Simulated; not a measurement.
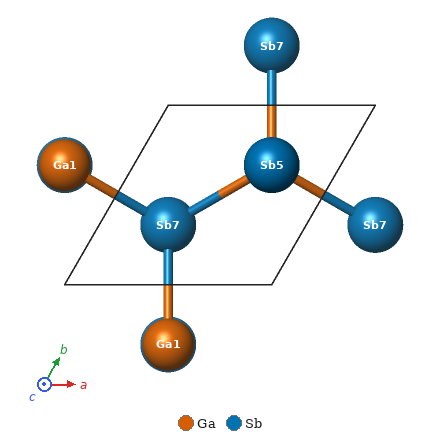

Two computed energy maps of cells of GaSb. The picture above is the structure of the first map.

Map 1

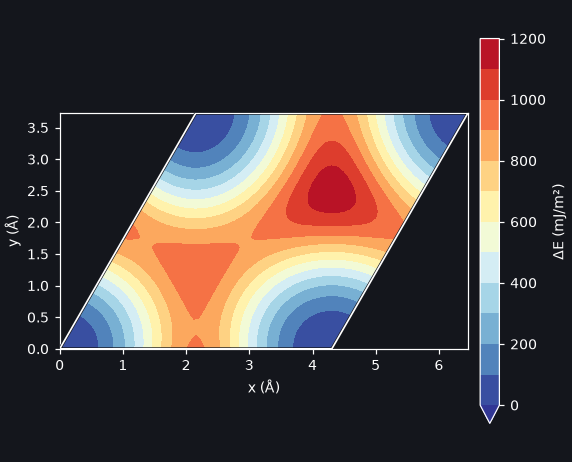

GaSb (P6_3mc, No. 186; 8 atoms in the cell). Gamma surface: rigid slide across a plane, one fault a cell; the plane is (0 0 1) of the conventional cell, and the faces at the cut hold Ga and Sb. Places are given modulo a cell vector. The map is drawn in real space over the plane of the slide. Nothing is relaxed (rigid halves, spacing across the cut fixed). The scan uses a 6 × 6 grid; 10 points were computed and 26 follow by symmetry. Energies: mJ/m², counted from the lowest grid point. These are results of DFT PBEsol, scalar-relativistic, plane waves, PAW, not measurements. Settings: cutoff 420 eV, k-mesh 10×10×3 in the order of the run's cell vectors, gaussian smearing 0.15 eV, no spin polarisation.

The picture shows filled contours, the outline of one cell of the plane. Between grid points the surface is interpolated.

Map 2

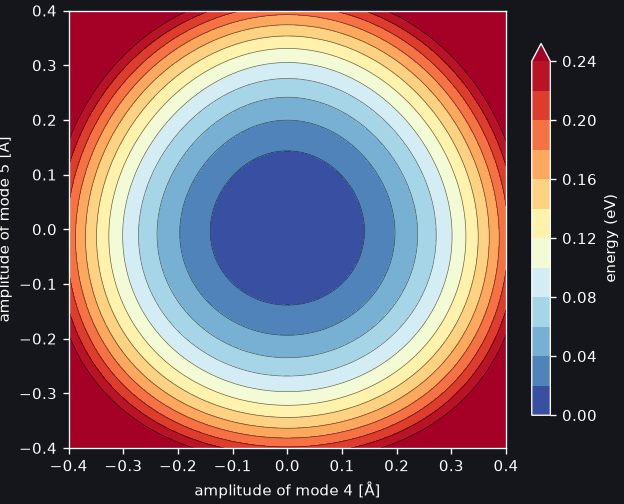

GaSb (P6_3mc, No. 186; 4 atoms in the cell). 
- The energy is mapped over two normal modes frozen in (zone-centre modes of the 4-atom cell of this scan).
- First axis: amplitude of mode 4 (37 cm⁻¹), largest displacement. Second axis: amplitude of mode 5 (37 cm⁻¹), largest displacement.
- Nothing is relaxed (the cell and all other modes fixed).
- The scan uses a 5 × 5 grid; 15 points were computed and 10 follow by symmetry.
- Points are written as (first, second).
- Energies: eV per cell, counted from the lowest grid point.
- 17 points of the grid have a gap on the k-mesh.
- Method: DFT PBEsol, scalar-relativistic, plane waves, PAW. Settings: cutoff 420 eV, k-mesh 12×12×6 in the order of the run's cell vectors, gaussian smearing 0.15 eV, no spin polarisation.

The picture shows filled contours, one colour for all values above the top of the scale. Between grid points the surface is interpolated.

Question: Summarise the maps one by one.

Answer: Map 1: The lowest grid point is at (0/6, 0/6) of the cell vectors. No other kind of well shows on this grid. The highest grid point, (4/6, 4/6) of the cell vectors, lies 1160 mJ/m² above the lowest. On the interpolated surface the easiest way out of the lowest well to its copy in the next cell or period passes a barrier of about 900 mJ/m².
Map 2: The lowest grid point is at (0.0 Å, 0.0 Å). It is the only kind of minimum in the scanned range. The highest grid point, (−0.4 Å, 0.4 Å), lies 0.434 eV above the lowest.

Question: Maps 1, 2 start from a relaxed reference structure. Do they show a way to lower its energy?

Answer: No. In each of them the reference is the lowest point, within the accuracy of the grid, so it is stable against the distortions scanned (other distortions weren't tried).

PAW datasets: the set soft_1.

Of two timed runs behind this (inputs of 4 to 8 atoms), the shorter took 15 min of wall time and the longer 21 min, on 2 to 4 threads of Arm Neoverse N1. Launch command of the longer: `dft run input.yaml --threads 2 --pin off --max-ram 4096MiB --backend cpu --events-out ev --progress --plain --runs-dir out`. The hosts were shared, and the program was a development build.
